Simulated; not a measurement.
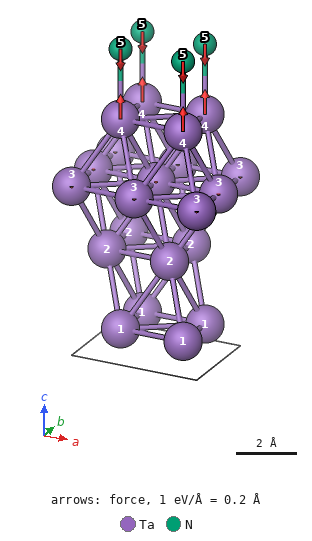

Starting geometry of a slab of composition Ta4N (cut from the Fm-3m phase) with the computed forces as red arrows. The picture is a ball-and-stick view of the 2 × 2 repeat of the cell, outlined in the plane, without the vacuum, seen slightly off an axis.

Case: N put at a top Ta site. The slab is the (1 1 1) face of Ta with N on it. 2 atoms are held fixed.

All numbers below come from DFT PBEsol, scalar-relativistic, plane waves, PAW. Settings: plane-wave cutoff 420 eV; k-point mesh 12 × 12 × 1; occupations gaussian; smearing width 0.1 eV; no spin polarisation; dipole correction; atoms relaxed in a fixed cell; force threshold 0.03 eV/Å; at most 70 steps.

> Is this structure relaxed? If not, where do the atoms go?

It isn't relaxed: the largest force vector, on Ta4, is 4.44 eV/Å. The final displacements follow the starting forces only in part (cosine between the two patterns 0.66). The atom that moves furthest is N5 (0.66 Å along the normal (−c)). By element the largest moves are N 0.66 Å, Ta 0.05 Å. The cell doesn't change. Near-neighbour distances that change, for instance: Ta4–N5 2.420 → 1.747 Å, Ta2–Ta3 2.951 → 2.992 Å, Ta3–Ta4 2.942 → 2.908 Å. The energy falls by 2.271 eV per cell of the calculation in 5 geometry steps. Largest force component left free by the constraints: 4.4 eV/Å at the start, 0.012 eV/Å at the end.

Limits of the set-up: the cell has an odd number of electrons but was run without spin polarisation; the periodic images lie only 3.0 Å apart, so the values are limited by the cell's size.

Time and hardware: the PBEsol relaxation behind this (5 atoms in its input) took 51 s (wall time) on 2 threads of Arm Neoverse V1, with a peak memory of 0.46 GiB. Command: `dft run input.yaml --threads 2 --pin off --max-ram 5120MiB --backend cpu --events-out ev --progress --plain --runs-dir out`. The host was shared, so the time is rough. The program was a development build.
